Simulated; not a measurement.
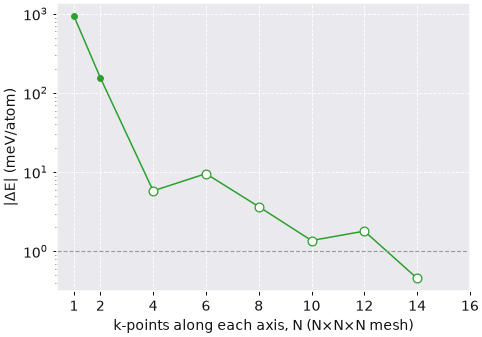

Scan of the k-point mesh.
System: ScIn3 (Pm-3m, 4 atoms in the cell).
Method: DFT r2SCAN, scalar-relativistic, plane waves, PAW; cutoff 500 eV, Gaussian smearing of 0.1 eV.
ΔE is the free energy less its value at the densest setting, 16×16×16.
Dashed lines or grey bands mark the tolerance: 1 meV/atom.
On logarithmic panels, open markers lie below the reference value and filled ones above.

> From which setting is the free energy converged to 1 meV/atom?

The free energy is within 1 meV/atom of the densest setting's value from 14×14×14 on. It is off by 940 meV/atom at 1×1×1, 9.6 meV/atom at 6×6×6 and 1.8 meV/atom at 12×12×12 (on both sides of it). The system is metallic at this level, and the Fermi surface makes the k-point sum converge slowly and unevenly.

Timing: 9 timed runs behind this (r2SCAN single point; inputs of 4 atoms) needed 0.67 to 8.2 s of wall time each (median 2.2 s), on 2 threads (processor not recorded). The program was a development build.
